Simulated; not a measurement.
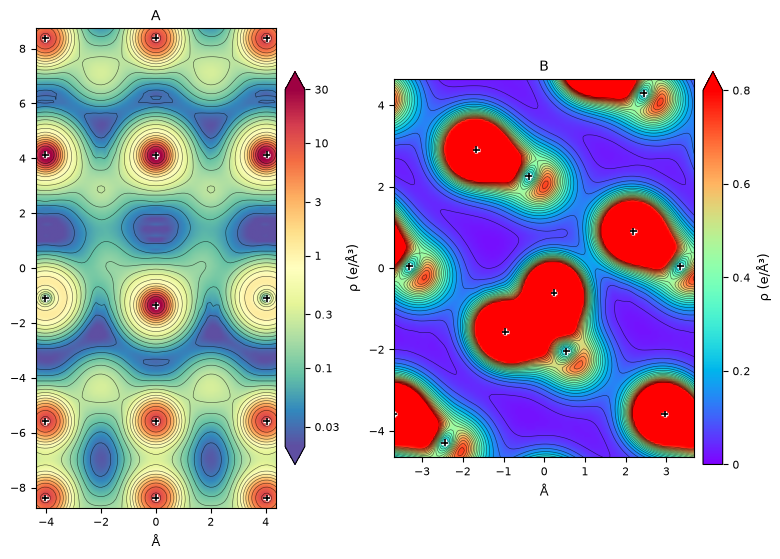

The valence charge density (pseudo) of 2 systems, each on a plane through atoms (crosses mark nuclei in the plane).

These are results of DFT PBE+D3(BJ), scalar-relativistic, plane waves, PAW, not measurements.

System 1: B16N16O (cell with a defect), the (101̄) plane of the calculation cell. 

```xyz
33
Lattice="-5.0122 2.8938 3.2949 0.0000 -5.7876 3.2949 5.0122 2.8938 3.2949" Properties=species:S:1:pos:R:3 pbc="T T T"
B     3.7482   -0.7230    6.5818
B    -2.5119   -1.4591    3.3134
B    -3.7705    0.7263    3.3129
B    -3.7580   -0.7230    6.5824
B    -0.0049    0.0042    0.0080
B    -0.0050   -1.4791    3.4366
B    -1.3121    0.7669    3.1693
B    -1.2568   -0.7196    6.7367
B    -2.5209   -2.8793    6.5992
B     2.5022   -1.4591    3.3141
B     1.3023    0.7668    3.1700
B     1.2471   -0.7196    6.7362
B    -0.0048    2.9054    3.3425
B    -0.0048    1.4478    6.7275
B     3.7608    0.7263    3.3133
B     2.5111   -2.8793    6.5991
N    -1.2663    2.1880    3.2491
N    -2.5062   -1.4442    6.6393
N     1.2682   -2.1906    3.2443
N     1.2565    2.1878    3.2492
N    -0.0050    0.0550    3.1156
N    -0.0049   -1.4560    6.8171
N    -1.2589    0.7290    6.7490
N     3.7550    2.1734    3.3022
N     2.5076    0.0031    3.2406
N     2.4965   -1.4442    6.6388
N     1.2493    0.7290    6.7487
N    -3.7648    2.1734    3.3021
N    -0.0049    2.8951    6.6491
N    -0.0049   -4.3435    3.2997
N    -1.2780   -2.1905    3.2434
N    -2.5174    0.0032    3.2399
O    -0.0048   -0.5041    4.5421
```

System 2: In16Se15Br (cell with a defect), the (100) plane of the calculation cell. Spin-polarised.

```xyz
32
Lattice="4.0318 -6.9832 0.0000 4.0318 6.9832 0.0000 0.0000 0.0000 16.7624" Properties=species:S:1:pos:R:3 pbc="T T T"
In    2.0159   -1.1638    2.7705
In    4.0342   -4.6540    2.7784
In    4.0294    2.3292    2.7784
In    6.0477   -1.1666    2.7784
In    4.2885   -2.4760   11.2521
In    2.0159    1.4603   11.2521
In    6.0477    1.1638   11.1480
In    3.7750    4.5073   11.2521
In    2.0159   -1.1638    5.5644
In    4.0352   -4.6536    5.5708
In    4.0283    2.3297    5.5708
In    6.0477   -1.1679    5.5708
In    4.0387   -2.3318   14.0154
In    2.0159    1.1719   14.0154
In    6.0477    1.1638   13.9470
In    4.0248    4.6515   14.0154
Br    2.0159   -1.1638   10.0541
Se    4.0004   -4.6737    9.7961
Se    4.0632    2.3096    9.7961
Se    6.0477   -1.1277    9.7961
Se    4.0328   -2.3283    1.4875
Se    2.0159    1.1651    1.4875
Se    6.0477    1.1638    1.4972
Se    4.0307    4.6549    1.4875
Se    2.0159   -1.1638   15.2807
Se    4.0121   -4.6669   15.2683
Se    4.0514    2.3163   15.2683
Se    6.0477   -1.1412   15.2683
Se    4.0282   -2.3256    6.8590
Se    2.0159    1.1598    6.8590
Se    6.0477    1.1638    6.8538
Se    4.0354    4.6576    6.8590
```

Q: Match each panel to its system.

A: Panel A is system 2, In16Se15Br: the plane holds In, Br and Se. In–In (2.79 Å): ρ at the midpoint is about 0.34 e/Å³. Panel B is system 1, B16N16O: the plane holds B, N and O. B–N (1.44 Å): ρ is about 1.8 e/Å³ halfway.

Cost: of two timed runs behind this (PBE+D3(BJ) relaxation; inputs of 32 to 33 atoms), the shorter took 60 s of wall time and the longer 18 min, on 4 threads of Intel Xeon Platinum 8488C (Sapphire Rapids). Launch command: `dft run input.yaml --threads 4 --pin off --max-ram 10240MiB --backend cpu --events-out ev --progress --plain --runs-dir out`. The hosts were shared, so the times are rough. The program was a development build.
